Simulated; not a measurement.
**Single-point calculation of RbVF3 (part 2 of 2)**

Continued. System: RbVF3 (5 atoms in the cell). Method: DFT r2SCAN+U+J, scalar-relativistic, plane waves, PAW, U = 2.5 eV, J = 0.7 eV on V atom 2 d, spin-polarised; cutoff 500 eV, 5×5×5 k-mesh, Gaussian smearing of 0.05 eV, collinear spins. The structure derives from an entry of the Crystallography Open Database. It belongs to a series of runs on one base structure; here: random orbitals: random, high filling.

Geometry of the input (Å; fractional positions):
```
4.1820  0.0000  0.0000
0.0000  4.1820  0.0000
0.0000  0.0000  4.1820
Rb 0.0000  0.0000  0.0000
V  0.5000  0.5000  0.5000
F  0.5000  0.5000  0.0000
F  0.0000  0.5000  0.5000
F  0.5000  0.0000  0.5000
```

**The program's output, continued**
```
SCF iter   1: F=—  HF=-8635.709204 eV  |F-HF|=—  |Δ(HF+E_count)|=         —  Δρ=1.44e-1 (↑1.44e-1 ↓1.05e-1)  dr2=4.34e1  dr2_τ=2.89e-1  dr2_m=4.56e-1  M=3.000 μB ∫|m|=3.632 μB  β_m=1.00  ethr=3.10e-3  ⟨swp⟩=6.1  Hψ=15250  notcnv=0
preconditioner: auto → Kerker (q_TF=auto, 2.497 Å⁻¹)  [metal: Δε(μ)=0.008 eV  Ē_g=12.557 eV  σ=0.050 eV  W_gap=0.09  n_scr=18 (ndim 8)  ℏωp=24.9 eV  f_vac=0.000  D(μ)=5.24/eV (n_scr^D=56)]
spin=Collinear: Kerker preconditioning applied to the charge; magnetization (m = ρ↑ − ρ↓) channel mixes plain (no charge-response kernel on spin).
SCF iter   2: F=—  HF=-8629.384090 eV  |F-HF|=—  |Δ(HF+E_count)|=    6.33e0  Δρ=3.89e-2 (↑3.89e-2 ↓3.45e-2)  dr2=3.47e0  dr2_τ=1.19e-1  dr2_m=1.91e-1  M=3.000 μB ∫|m|=3.192 μB  β_m=1.00  ethr=3.10e-3  ⟨swp⟩=3.3  Hψ=8503  notcnv=0  defer=191  κ⁻¹=1.0e0(r=1)
SCF iter   3: F=—  HF=-8629.361128 eV  |F-HF|=—  |Δ(HF+E_count)|=   2.30e-2  Δρ=2.45e-2 (↑2.45e-2 ↓1.71e-2)  dr2=1.23e0  dr2_τ=1.05e-2  dr2_m=3.27e-2  M=3.000 μB ∫|m|=3.109 μB  β_m=1.00  ethr=3.10e-3  ⟨swp⟩=3.2  Hψ=6975  notcnv=0  defer=205  κ⁻¹=3.7e-3(r=2)
SCF iter   4: F=—  HF=-8629.273995 eV  |F-HF|=—  |Δ(HF+E_count)|=   8.71e-2  Δρ=1.51e-2 (↑1.51e-2 ↓7.79e-3)  dr2=2.11e-1  dr2_τ=8.89e-3  dr2_m=1.91e-2  M=3.000 μB ∫|m|=3.071 μB  β_m=0.30  ethr=2.85e-3  ⟨swp⟩=3.4  Hψ=9009  notcnv=0  defer=176  κ⁻¹=4.9e-4(r=3)
SCF iter   5: F=—  HF=-8629.357362 eV  |F-HF|=—  |Δ(HF+E_count)|=   8.34e-2  Δρ=7.95e-3 (↑7.95e-3 ↓3.84e-3)  dr2=5.14e-2  dr2_τ=1.83e-3  dr2_m=8.36e-3  M=3.000 μB ∫|m|=3.069 μB  β_m=1.00  ethr=4.90e-4  ⟨swp⟩=3.2  Hψ=7739  notcnv=0  defer=174  κ⁻¹=8.3e-5(r=4)
SCF iter   6: F=—  HF=-8629.417660 eV  |F-HF|=—  |Δ(HF+E_count)|=   6.03e-2  Δρ=2.83e-3 (↑2.83e-3 ↓2.68e-3)  dr2=1.65e-2  dr2_τ=2.86e-4  dr2_m=1.39e-4  M=3.000 μB ∫|m|=3.069 μB  β_m=1.00  ethr=1.20e-4  ⟨swp⟩=3.0  Hψ=6468  notcnv=0  defer=174  κ⁻¹=4.1e-5(r=5)
SCF iter   7: F=—  HF=-8629.432192 eV  |F-HF|=—  |Δ(HF+E_count)|=   1.45e-2  Δρ=1.16e-3 (↑1.05e-3 ↓1.16e-3)  dr2=1.89e-3  dr2_τ=1.05e-4  dr2_m=3.69e-5  M=3.000 μB ∫|m|=3.065 μB  β_m=0.30  ethr=3.84e-5  ⟨swp⟩=2.4  Hψ=6585  notcnv=0  defer=174  κ⁻¹=2.0e-6(r=6)
SCF iter   8: F=—  HF=-8629.442456 eV  |F-HF|=—  |Δ(HF+E_count)|=   1.03e-2  Δρ=7.98e-4 (↑7.98e-4 ↓3.70e-4)  dr2=3.95e-4  dr2_τ=1.70e-5  dr2_m=1.19e-4  M=3.000 μB ∫|m|=3.063 μB  β_m=1.20  ethr=4.39e-6  ⟨swp⟩=2.2  Hψ=7314  notcnv=0  defer=167
Mixer restart at iter 8: flushing history
spin-set hold released at iteration 8 (site moments contracting): the magnetisation degrees of freedom join the quasi-Newton model from the next iteration; the mixer history was flushed
SCF iter   9: F=—  HF=-8629.446930 eV  |F-HF|=—  |Δ(HF+E_count)|=   4.47e-3  Δρ=5.21e-4 (↑5.21e-4 ↓3.37e-4)  dr2=3.18e-4  dr2_τ=4.55e-6  dr2_m=8.38e-6  M=3.000 μB ∫|m|=3.062 μB  β_m=1.20  ethr=9.19e-7  ⟨swp⟩=2.1  Hψ=6416  notcnv=0  defer=167  κ⁻¹=1.0e0(r=1)
SCF iter  10: F=—  HF=-8629.450205 eV  |F-HF|=—  |Δ(HF+E_count)|=   3.28e-3  Δρ=3.56e-4 (↑3.56e-4 ↓3.13e-4)  dr2=2.02e-4  dr2_τ=1.95e-6  dr2_m=1.73e-6  M=3.000 μB ∫|m|=3.060 μB  β_m=1.20  ethr=7.39e-7  ⟨swp⟩=2.0  Hψ=6248  notcnv=0  defer=167  κ⁻¹=1.8e-1(r=2)
SCF iter  11: F=—  HF=-8629.451988 eV  |F-HF|=—  |Δ(HF+E_count)|=   1.78e-3  Δρ=1.64e-4 (↑1.30e-4 ↓1.64e-4)  dr2=5.25e-5  dr2_τ=8.76e-7  dr2_m=1.02e-6  M=3.000 μB ∫|m|=3.058 μB  β_m=1.20  ethr=4.70e-7  ⟨swp⟩=2.1  Hψ=6571  notcnv=0  defer=167  κ⁻¹=5.0e-2(r=3)
SCF iter  12: F=—  HF=-8629.451732 eV  |F-HF|=—  |Δ(HF+E_count)|=   2.55e-4  Δρ=9.45e-5 (↑9.45e-5 ↓8.25e-5)  dr2=1.69e-5  dr2_τ=4.81e-7  dr2_m=2.17e-7  M=3.000 μB ∫|m|=3.058 μB  β_m=1.20  ethr=1.22e-7  ⟨swp⟩=2.0  Hψ=5854  notcnv=0  defer=169  κ⁻¹=3.4e-2(r=4)
SCF iter  13: F=—  HF=-8629.451885 eV  |F-HF|=—  |Δ(HF+E_count)|=   1.52e-4  Δρ=7.50e-5 (↑7.50e-5 ↓6.62e-5)  dr2=9.54e-6  dr2_τ=1.97e-7  dr2_m=7.92e-8  M=3.000 μB ∫|m|=3.058 μB  β_m=1.20  ethr=3.94e-8  ⟨swp⟩=2.0  Hψ=5251  notcnv=0  defer=169  κ⁻¹=3.3e-6(r=5)
Mixer restart at iter 13: flushing history
SCF iter  14: F=-8630.763935 eV  HF=-8629.451886 eV  |F-HF|=1.31e0  |Δ(HF+E_count)|=         —  Δρ=7.50e-5 (↑7.50e-5 ↓6.61e-5)  dr2=9.55e-6  dr2_τ=1.97e-7  dr2_m=7.79e-8  M=3.000 μB ∫|m|=3.058 μB  β_m=1.20  ethr=2.22e-8  ⟨swp⟩=1.0  Hψ=3359  notcnv=0  defer=169
SCF iter  15: F=-8630.836280 eV  HF=-8630.133404 eV  |F-HF|=7.03e-1  |Δ(HF+E_count)|=   6.82e-1  Δρ=3.20e-3 (↑3.20e-3 ↓3.24e-4)  dr2=2.42e-3  dr2_τ=1.09e-4  dr2_m=1.87e-3  M=3.000 μB ∫|m|=3.050 μB  β_m=1.20  ethr=2.22e-8  ⟨swp⟩=3.3  Hψ=8333  notcnv=0  defer=169  κ⁻¹=1.0e0(r=1)
SCF iter  16: F=-8630.935437 eV  HF=-8630.900663 eV  |F-HF|=3.48e-2  |Δ(HF+E_count)|=   7.67e-1  Δρ=4.26e-3 (↑3.11e-3 ↓4.26e-3)  dr2=1.26e-2  dr2_τ=2.76e-4  dr2_m=7.68e-4  M=3.000 μB ∫|m|=3.027 μB  β_m=1.20  ethr=2.22e-8  ⟨swp⟩=4.0  Hψ=12643  notcnv=0  defer=169  κ⁻¹=6.5e-3(r=2)
SCF iter  17: F=-8630.944711 eV  HF=-8630.926588 eV  |F-HF|=1.81e-2  |Δ(HF+E_count)|=   2.59e-2  Δρ=3.32e-3 (↑3.32e-3 ↓2.19e-3)  dr2=7.20e-3  dr2_τ=9.97e-5  dr2_m=2.63e-4  M=3.000 μB ∫|m|=3.026 μB  β_m=1.20  ethr=2.22e-8  ⟨swp⟩=3.0  Hψ=9602  notcnv=0  defer=172  κ⁻¹=4.4e-3(r=3)
SCF iter  18: F=-8630.960960 eV  HF=-8630.953984 eV  |F-HF|=6.98e-3  |Δ(HF+E_count)|=   2.74e-2  Δρ=1.97e-3 (↑1.97e-3 ↓1.13e-3)  dr2=1.92e-3  dr2_τ=4.82e-5  dr2_m=2.01e-4  M=3.000 μB ∫|m|=3.025 μB  β_m=1.20  ethr=2.22e-8  ⟨swp⟩=3.6  Hψ=9490  notcnv=0  defer=170  κ⁻¹=3.8e-4(r=4)
SCF iter  19: F=-8630.969353 eV  HF=-8630.965489 eV  |F-HF|=3.86e-3  |Δ(HF+E_count)|=   1.15e-2  Δρ=1.27e-3 (↑1.27e-3 ↓9.45e-4)  dr2=8.50e-4  dr2_τ=2.73e-5  dr2_m=2.22e-5  M=3.000 μB ∫|m|=3.025 μB  β_m=1.20  ethr=2.22e-8  ⟨swp⟩=3.2  Hψ=8993  notcnv=0  defer=167  κ⁻¹=1.9e-4(r=5)
SCF iter  20: F=-8630.975062 eV  HF=-8630.973525 eV  |F-HF|=1.54e-3  |Δ(HF+E_count)|=   8.04e-3  Δρ=9.95e-4 (↑9.95e-4 ↓6.07e-4)  dr2=4.23e-4  dr2_τ=1.38e-5  dr2_m=5.05e-5  M=3.000 μB ∫|m|=3.025 μB  β_m=1.20  ethr=2.22e-8  ⟨swp⟩=3.2  Hψ=8856  notcnv=0  defer=167  κ⁻¹=5.2e-5(r=6)
SCF iter  21: F=-8630.976959 eV  HF=-8630.976488 eV  |F-HF|=4.71e-4  |Δ(HF+E_count)|=   2.96e-3  Δρ=4.75e-4 (↑4.75e-4 ↓3.65e-4)  dr2=1.36e-4  dr2_τ=5.21e-6  dr2_m=1.29e-5  M=3.000 μB ∫|m|=3.026 μB  β_m=1.20  ethr=2.22e-8  ⟨swp⟩=2.9  Hψ=7681  notcnv=0  defer=166  κ⁻¹=2.6e-5(r=7)
SCF iter  22: F=-8630.977884 eV  HF=-8630.977778 eV  |F-HF|=1.06e-4  |Δ(HF+E_count)|=   1.29e-3  Δρ=2.39e-4 (↑2.39e-4 ↓2.17e-4)  dr2=6.60e-5  dr2_τ=2.32e-6  dr2_m=2.07e-6  M=3.000 μB ∫|m|=3.025 μB  β_m=1.20  ethr=2.22e-8  ⟨swp⟩=2.5  Hψ=7494  notcnv=0  defer=166  κ⁻¹=2.0e-5(r=8)
SCF iter  23: F=-8630.977994 eV  HF=-8630.977962 eV  |F-HF|=3.14e-5  |Δ(HF+E_count)|=   1.84e-4  Δρ=1.34e-4 (↑1.34e-4 ↓1.30e-4)  dr2=2.62e-5  dr2_τ=8.66e-7  dr2_m=8.75e-7  M=3.000 μB ∫|m|=3.025 μB  β_m=1.20  ethr=2.22e-8  ⟨swp⟩=2.1  Hψ=6032  notcnv=0  defer=166  κ⁻¹=1.4e-5(r=8)
SCF iter  24: F=-8630.978036 eV  HF=-8630.978032 eV  |F-HF|=4.55e-6  |Δ(HF+E_count)|=   6.92e-5  Δρ=6.53e-5 (↑6.53e-5 ↓5.66e-5)  dr2=7.88e-6  dr2_τ=1.88e-7  dr2_m=1.16e-7  M=3.000 μB ∫|m|=3.025 μB  β_m=1.20  ethr=2.22e-8  ⟨swp⟩=2.1  Hψ=5677  notcnv=0  defer=166  κ⁻¹=6.4e-4(r=8)
SCF iter  25: F=-8630.978043 eV  HF=-8630.978042 eV  |F-HF|=1.40e-6  |Δ(HF+E_count)|=   1.05e-5  Δρ=3.17e-5 (↑3.17e-5 ↓2.86e-5)  dr2=1.88e-6  dr2_τ=3.68e-8  dr2_m=1.22e-8  M=3.000 μB ∫|m|=3.025 μB  β_m=1.20  ethr=1.83e-8  ⟨swp⟩=2.0  Hψ=5126  notcnv=0  defer=166  κ⁻¹=4.0e-5(r=8)
SCF iter  26: F=-8630.978044 eV  HF=-8630.978044 eV  |F-HF|=3.55e-7  |Δ(HF+E_count)|=   1.76e-6  Δρ=1.67e-5 (↑1.67e-5 ↓1.55e-5)  dr2=5.60e-7  dr2_τ=1.12e-8  dr2_m=6.81e-9  M=3.000 μB ∫|m|=3.025 μB  β_m=1.20  ethr=4.37e-9  ⟨swp⟩=2.0  Hψ=5739  notcnv=0  defer=166  κ⁻¹=6.8e-5(r=8)
SCF iter  27: F=-8630.978044 eV  HF=-8630.978044 eV  |F-HF|=5.67e-8  |Δ(HF+E_count)|=   3.90e-7  Δρ=6.53e-6 (↑6.53e-6 ↓6.36e-6)  dr2=1.12e-7  dr2_τ=2.85e-9  dr2_m=8.82e-10  M=3.000 μB ∫|m|=3.025 μB  β_m=1.20  ethr=1.30e-9  ⟨swp⟩=2.0  Hψ=5642  notcnv=0  defer=166  κ⁻¹=3.1e-5(r=8)
SCF iter  28: F=-8630.978044 eV  HF=-8630.978044 eV  |F-HF|=2.76e-8  |Δ(HF+E_count)|=   4.18e-8  Δρ=4.44e-6 (↑4.44e-6 ↓4.25e-6)  dr2=5.54e-8  dr2_τ=1.11e-9  dr2_m=3.13e-10  M=3.000 μB ∫|m|=3.025 μB  ethr=2.33e-10  ⟨swp⟩=10.6  Hψ=14229  notcnv=0
WARN: hamiltonian.hubbard: on 1 of 2 specified blocks the occupation matrix of this SCF's result fails the test of the specified filling. At site 1 ↑ (sites count from 0 in the list of atoms of the cell that this SCF solves) the least filled combination of the orbitals specified full has occupation 0.175, and the fullest combination of the orbitals specified empty has occupation 0.919; the filling counts as kept where the first is at least 0.75 and exceeds the second by more than 0.25. The state of this SCF's result may not hold the specified filling, though these bounds can also misjudge a state that does. This warning does not say which state is lower in energy, or whether the specified filling is a self-consistent state at all; see hamiltonian.hubbard.sites[].starting_ns, Limitations, and scf.initial_density.shell_occupations in the input reference
SCF 1 converged in 28 iterations: F = -8630.978044 eV  dr2 = 5.54e-8
  greatest PAW one-centre occupation: 1.006 electrons in one spin orbital (limit 2), on the V atom at site 1 (counted from 0), in its partial waves of l = 1
```

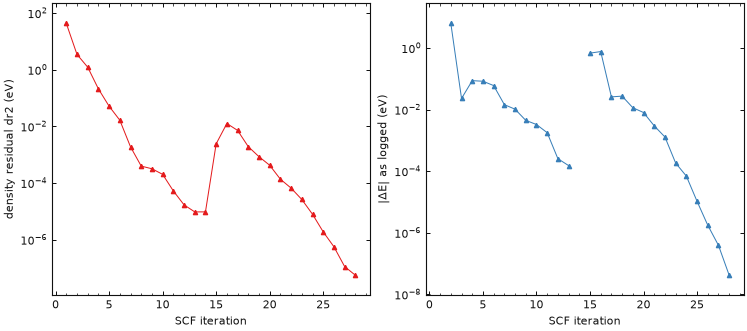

*Convergence of the self-consistent field: density residual dr2 and size of the energy change against the SCF iteration.*

The residual falls unevenly and jumps up by a factor of two or more 2 times on the way down.

```
this state was not tested for a lower state beside it, because the mixer in use, unlike msr1, does not test its closes by its own steps (another_mixer; see scf.mixing.algorithm and scf.lower_state_search)
SCF converged after 28 iterations
Magnetization: 3.0000 μB (23.0000 up, 20.0000 down)
Absolute magnetization: 3.0222 μB (∫|ρ↑−ρ↓|, with the PAW one-centre terms)
Spin contamination: 0.0023 ħ² per cell (⟨S²⟩ above its minimum at these occupations)
Per-site moments (μB) at R_I (Å): [(0.0018381074079589855, 1.2198121372172883), (2.281489265725931, 0.8625374339999999), (0.030596023669224193, 0.8625374339999999), (0.03059559236454858, 0.8625374339999999), (0.0305964708480703, 0.8625374339999999)]
Free energy (F): -8630.978044 eV
Harris-Foulkes:  -8630.978044 eV  (|F-HF|=2.76e-8)
Internal energy: -8630.978044 eV  (E = F + TS)
E sigma→0 (E₀):  -8630.978044 eV
Fermi energy:    9.226550 eV
--- Per-component energies (eV) ---
  E_band       = -404.471812
  E_kinetic    = 1154.873485
  E_local      = -3690.569782  (includes V_loc(G=0)·N_el)
  E_nonlocal   = 354.603228
  E_hartree    = 1438.108040
  E_xc         = -489.355364
  E_vxc        = -683.580561  (∫ρ·V_xc dr)
  E_hubbard    = 0.070109  (on-site DFT+U / exact-exchange correction)
  E_vhub       = -2.987236  (the Hubbard potential's part of the band-sum identity)
  E_paw        = -4371.775831  (= ΣΔE_a)
  E_vpaw       = -459.034725  (= ΣTr[D̂ρ^β])
  E_aug_tail   = 0.003328  (compensation charges beyond the density's cutoff)
  E_vtau       = 46.009482  (kinetic-family band-sum trace: ∫τ·v_τ [+ j·A + Jᵃ·Aᵃ] dr)
  E_ewald      = -3026.428373
  E_core_change = -0.506883  (= ΣΔE_core)
  E_smearing   = -0.000000  (= −TS)
  E_closure    = 0.000000  (closes the sum)
  Σ components = -8630.978044   (vs F -8630.978044, Δ=0.00e0)
--- DFT+U+J on-site energies (Liechtenstein; fll double counting; per corrected site; eV) ---
  site 1 (l=d): U=2.5000  J=0.7000  Tr N=3.4750  E_int=8.454397  E_dc=8.384289  E_U=0.070109
--- Specified on-site occupations, and those of the state reported ---
  electrons in the specified blocks: 3.0500 specified, 3.4750 found
  site 1 (l=d) ↑: largest change of an orbital's occupation 0.9363; electrons 2.9500 specified, 3.1865 found; spectral distance 0.1190
  site 1 (l=d) ↓: largest change of an orbital's occupation 0.0755; electrons 0.1000 specified, 0.2886 found; spectral distance 0.1089
--- Forces (eV/Å), atoms counted from 1 ---
  atom   1  Rb     0.00000000     0.00000000     0.00000000
  atom   2  V      0.00000000     0.00000000     0.00000000
  atom   3  F      0.00000000     0.00000000     0.00000000
  atom   4  F      0.00000000     0.00000000     0.00000000
  atom   5  F      0.00000000     0.00000000     0.00000000
  max |Σ_I F_I| component: 0.00e0 eV/Å
--- Stress (GPa, compression-positive) ---
        0.860900       0.000067      -0.000141
        0.000193       0.860947       0.000056
       -0.000196      -0.000148       0.860868
  P = ⅓ Tr σ = 0.8609 GPa (8.609 kbar)
--- Band table (eV; the first three rows and the last of 126) ---
  k-point 0 ↑: bands = ["-58.5845", "-31.4834", "-31.4833", "-31.4833", "-19.8820", "-17.8375", "-17.5456", "-17.5456", "-3.4107", "-3.4107", "-3.4107", "1.2758", "1.2758", "1.2758", "2.3655", "2.3655", "2.3655", "2.6897", "2.6897", "2.6897", "6.4552", "6.4554", "6.4554", "10.8661", "11.7476", "11.7477", "13.5004", "13.5004"]
  k-point 1 ↑: bands = ["-58.5843", "-31.4925", "-31.4832", "-31.4832", "-19.8537", "-17.8284", "-17.5444", "-17.5424", "-3.4138", "-3.3788", "-3.3788", "1.0881", "1.2725", "1.2725", "2.2272", "2.2272", "2.2990", "2.3479", "2.5922", "2.5922", "6.4702", "6.7261", "6.7262", "11.4713", "11.7710", "12.1647", "13.7931", "14.0154"]
  k-point 2 ↑: bands = ["-58.5840", "-31.5073", "-31.4829", "-31.4828", "-19.8062", "-17.8333", "-17.5425", "-17.5201", "-3.4175", "-3.3253", "-3.3253", "0.7840", "1.2619", "1.2619", "1.8814", "2.0094", "2.0095", "2.1947", "2.4675", "2.4675", "6.4945", "7.1366", "7.1367", "11.8003", "12.2404", "13.1866", "14.3220", "14.8308"]
  k-point 62 ↓: bands = ["-55.4365", "-28.2917", "-28.2642", "-28.2642", "-19.7736", "-17.6688", "-17.4924", "-17.4511", "-3.5080", "-3.4488", "-3.3171", "0.6467", "1.2954", "1.3645", "1.6345", "1.9997", "2.1644", "2.5773", "2.6517", "2.7178", "12.9271", "13.1218", "13.4379", "13.4671", "13.5462", "14.1734", "15.1684", "15.2999"]
Occupation matrices written to [file]
--- Löwdin populations: 5 sites ---
  site symbol       q [e]    m [muB]
     0     Rb      8.1379     0.0040
     1      V     11.7607     2.9099
     2      F      7.6560     0.0251
     3      F      7.6560     0.0251
     4      F      7.6560     0.0251
  spilling = 0.003100 (of n_electrons = 43.000000)
--- Occupation matrices: 1 shell (run DFT+U table (all-electron-ortho-atomic); ε = 1.56e-2) ---
  V1 d_3D: site group Oh (m-3m)
  V1 d_3D up     Tr n = 3.1865  λ = 0.097 0.097 0.997 0.997 0.997  [2× z2 0.50 (Eg 1.00) Eg(1.00) | 3× xz 0.33 (T2g 1.00) T2g(1.00)]
  V1 d_3D dn     Tr n = 0.2886  λ = 0.033 0.033 0.033 0.095 0.095  [3× xz 0.33 (T2g 1.00) T2g(1.00) | 2× z2 0.50 (Eg 1.00) Eg(1.00)]
  specified occupation → V1 d_3D up: matrix, ‖Δ‖_F = 1.4417, Tr Δ = -0.2365, displaced = 1.3997, d_λ = 0.1190; orbital distance = 1.5536
  specified occupation → V1 d_3D dn: matrix, ‖Δ‖_F = 0.1089, Tr Δ = -0.1886, displaced = 0.0943, d_λ = 0.1089; orbital distance = 0.0000
  Tr n, λ and their labels are of the run-group-symmetrised matrices; stabiliser: 48 of 96 elements of G0×{1,Θ} (closed), max defect 1.8e-4 at τ = 3.3e-3
```

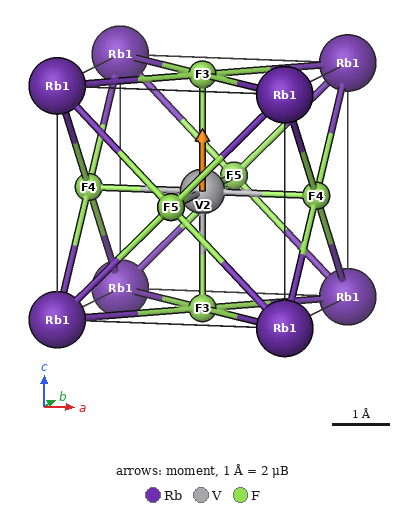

*Magnetic moments of the sites as orange arrows (ball-and-stick view of the cell of the calculation, seen slightly off an axis; atoms are numbered from 1 in the order of the input); small moments hardly show. The run is collinear, so the axis drawn is arbitrary.*

Site moments: V2 (2.28 μB). They are counted near the atoms and needn't add up to the moment of the cell.

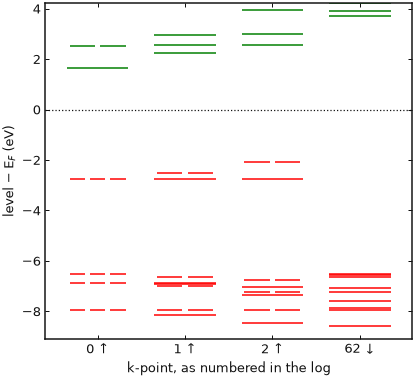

*Kohn–Sham levels near the Fermi level (dotted) at the few k-points that the log prints; levels within 0.02 eV of each other stand side by side.*

Among these points the highest filled and lowest empty levels are 3.73 eV apart; the gap on the full mesh, 3.28 eV, has an edge at a point that isn't printed.

The run behind this (5 atoms in its input) took 30 s of wall time on 4 threads of Arm Neoverse V1, with a peak memory of 0.8 GiB. The command was `dft run input.yaml --threads 4 --pin off --max-ram 6144MiB --backend cpu --events-out ev --progress --plain --runs-dir out`. The host was shared with other jobs. The program was a development build.
